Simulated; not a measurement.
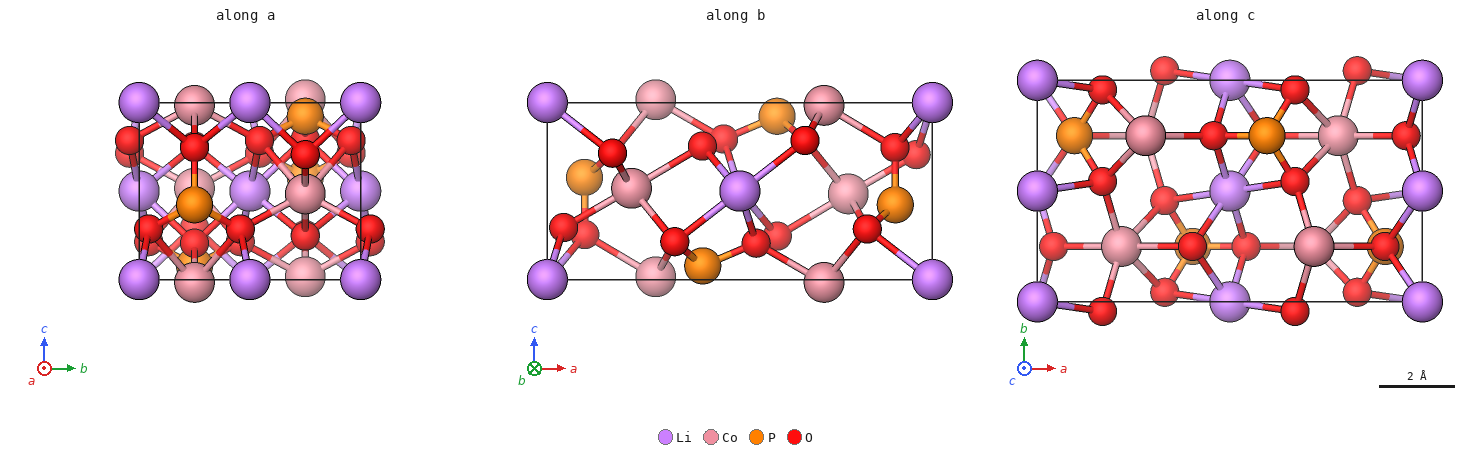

Shown here is a ball-and-stick view of the crystal, taken along the a axis, along the b axis and along the c axis. The lines enclose the conventional unit cell; boundary atoms appear with their images.

Cell constants: a = 10.32 Å, b = 5.94 Å, c = 4.75 Å, α = 90.00°, β = 90.00°, γ = 90.00°.

The composition is LiCoPO4.

Describe the environment of the Li atoms.

Answer. Each Li has six O in a distorted octahedral arrangement at about 2.1 to 2.2 Å.

How many neighbours does Co have, and of what kind?

Answer. Six O at about 2.0 to 2.2 Å.

Describe the connectivity.

Answer. The bonds build a three-dimensional framework.

Origin of the cell: a measured structure from the Crystallography Open Database. The geometry was optimised with DFT PBE, scalar-relativistic, plane waves, PAW.

Cost: the PBE cell relaxation behind this (28 atoms in its input) took 22 min of wall time on 4 threads of Arm Neoverse V1, with a peak memory of 3.4 GiB. The host was shared, and the program was a development build.
